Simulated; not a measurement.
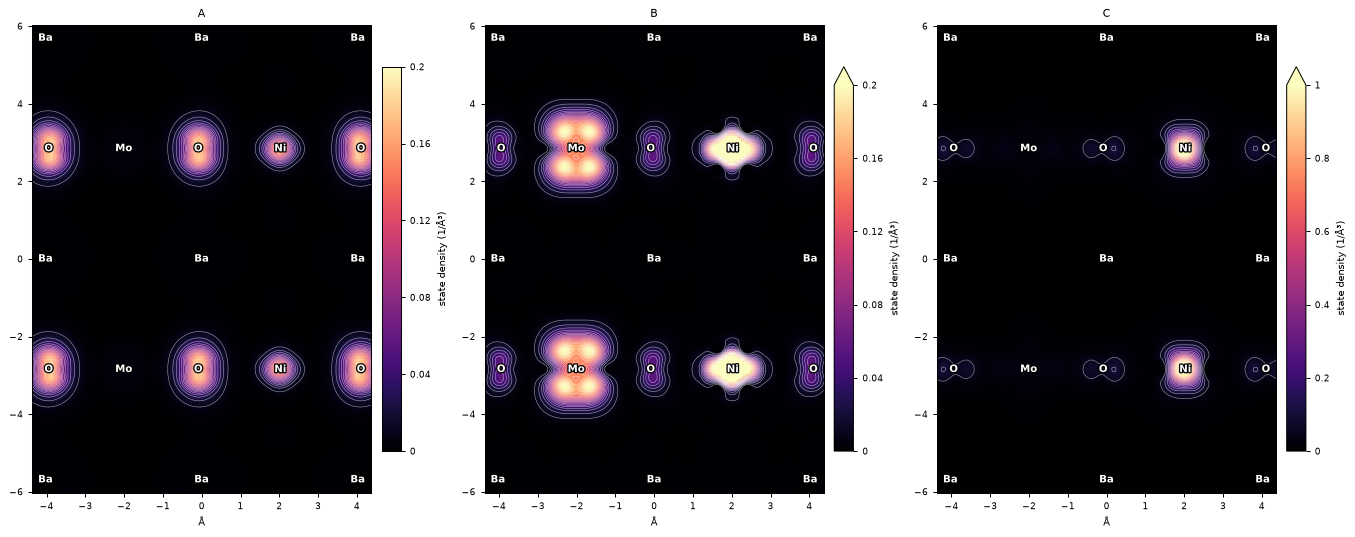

Ba₂NiMoO₆: densities of the states in three energy windows, on the (101) plane of the conventional cell.

Space group Fm-3m; the calculation finds a residual pressure of about 5 GPa at this fixed cell; spin-polarised. Net moment 2.0 μB in the 10-atom cell of the calculation; other magnetic orders weren't tried. Effective Hubbard U: 6.2 eV on Ni d and 4.4 eV on Mo d.

These are results of an electronic-structure code, DFT PBE+U, scalar-relativistic, plane waves, PAW, not measurements.

Core electrons are frozen (PAW), so the fields are smoothed inside the atomic spheres.

Question: Match the panels to the energy ranges (zero at the valence-band maximum): −5.8 to −3.9 eV, −0.6 to 0.0 eV and +2.3 to +4.3 eV.

Answer: Panel A: −0.6 to 0.0 eV, the top of the valence band, mainly O 2p (95 %).
Panel B: +2.3 to +4.3 eV, a separate group of bands, mainly Mo 4d (45 %), O 2p (30 %) and Ni 3d (20 %).
Panel C: −5.8 to −3.9 eV, the lower third of the upper valence band, mainly Ni 3d (40 %), O 2p (40 %) and Mo 4d (10 %).
The characters are Löwdin shares on a minimal set of atomic orbitals.

Time and hardware: of two timed runs behind this (inputs of 10 atoms), the shorter took 24 s of wall time and the longer 71 s, on 2 threads of Arm Neoverse V1. Launch command: `dft run input.yaml --threads 2 --pin off --max-ram 4096MiB --backend cpu --events-out ev --progress --plain --runs-dir out`. The hosts were shared, and the program was a development build.
